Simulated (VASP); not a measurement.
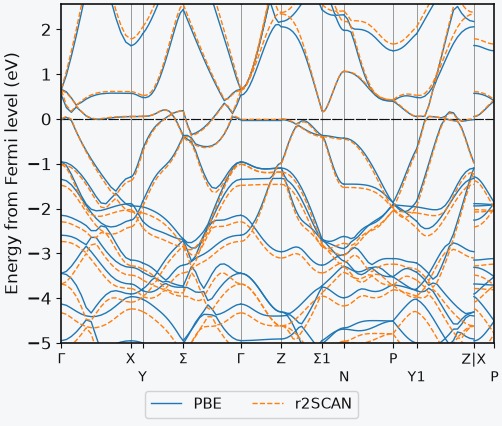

Band structures of CaRh2P2, space group I4/mmm, 5 atoms in the primitive cell (a = 4.016 Å, c = 9.667 Å (tetragonal axes)), by two methods on the same cell. Each is counted from its own Fermi level.

What changes from one method to the other?

Both give a metal. Levels within 1 eV of the Fermi level differ by 0.03 eV on average and by 0.16 eV at most (between Γ and Z). Filled levels 1 to 5 eV under it lie 0.17 eV deeper on average in r2SCAN than in PBE.

Settings. PBE: VASP PAW PBE potentials, release 64 (Rh_pv, Ca_sv, P), no spin polarisation, no spin-orbit coupling, 7×7×7 k mesh, 900 eV cutoff, Fermi-Dirac smearing of 0.05 eV (VASP 6.6.1). r2SCAN: VASP PAW PBE potentials, release 64 (Rh_pv, Ca_sv, P), no spin polarisation, no spin-orbit coupling, 7×7×7 k mesh, 520 eV cutoff, Fermi-Dirac smearing of 0.05 eV (VASP 6.6.1).

In reduced coordinates of the cell that was run, X is (0.5, −0.5, 0), Y is (0.5, −0.5, 0.086), Σ is (0.293, −0.293, 0.293), Z is (0.5, 0.5, −0.5), Σ1 is (0.707, 0.293, −0.293), N is (0.5, 0, 0), P is (0.75, −0.25, −0.25) and Y1 is (0.914, 0.086, −0.5). The k mesh is thin for a metal, so its Fermi level is uncertain by some hundredths of an eV. The cell is a database's computed one. r2SCAN: the PAW data sets were made with another functional.

Wall time of the runs with 5 atoms in the input: PBE band structure, 26 min on one MPI rank of Intel Xeon Platinum 8375C (Ice Lake); r2SCAN band structure, 39 min on one MPI rank of Intel Xeon Platinum 8259CL (Skylake/Cascade Lake). Launch command: `mpirun -np 1 vasp_std > vasp.out`. Each time covers all that its run computed. The hosts were shared with other jobs.
